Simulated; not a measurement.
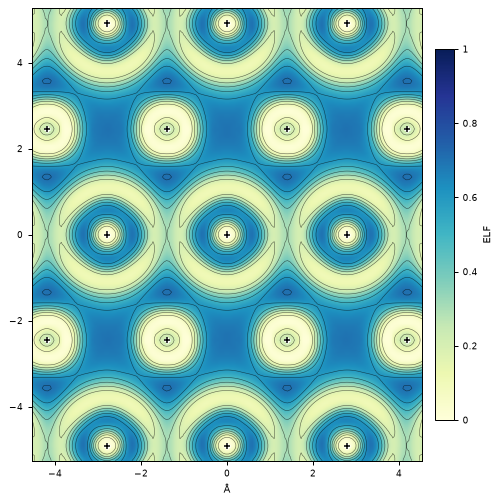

The ELF on a plane through atoms (crosses mark nuclei in the plane).

All numbers below come from DFT PBEsol, scalar-relativistic, plane waves, PAW.

Candidates:
A. TiAl, a = 2.80 Å, b = 2.80 Å, c = 4.04 Å, α = 90.00°, β = 90.00°, γ = 90.00°. Space group P4/mmm; a generated structure, not necessarily the stable one; computed without spin polarisation.
B. HfO$_{2}$, a = 7.20 Å, b = 7.20 Å, c = 8.88 Å, α = 90.00°, β = 90.00°, γ = 120.00°. Space group R3m; a generated structure, not necessarily the stable one; computed pressure about −5 GPa in this cell.
C. ReB$_{2}$, a = 2.89 Å, b = 2.89 Å, c = 7.45 Å, α = 90.00°, β = 90.00°, γ = 120.00°. Space group P6₃/mmc; computed without spin polarisation.

Question: Which candidate gave the map?

Answer: Candidate A: TiAl on the (011) plane of the conventional cell, which holds Ti and Al. Ti–Ti (2.80 Å): the ELF is about 0.30 at the midpoint. Al–Al (2.80 Å): the ELF peaks at about 0.70 between the atoms.

Wall times: PBEsol cell relaxation (2 runs, 2 to 6 atoms), 30 to 51 s each on 4 threads of Arm Neoverse N1; PBEsol relaxation (12 atoms), 78 s on 4 threads of Intel Xeon at 2.7 GHz. This isn't a like-for-like benchmark. The hosts were shared with other jobs. The program was a development build.
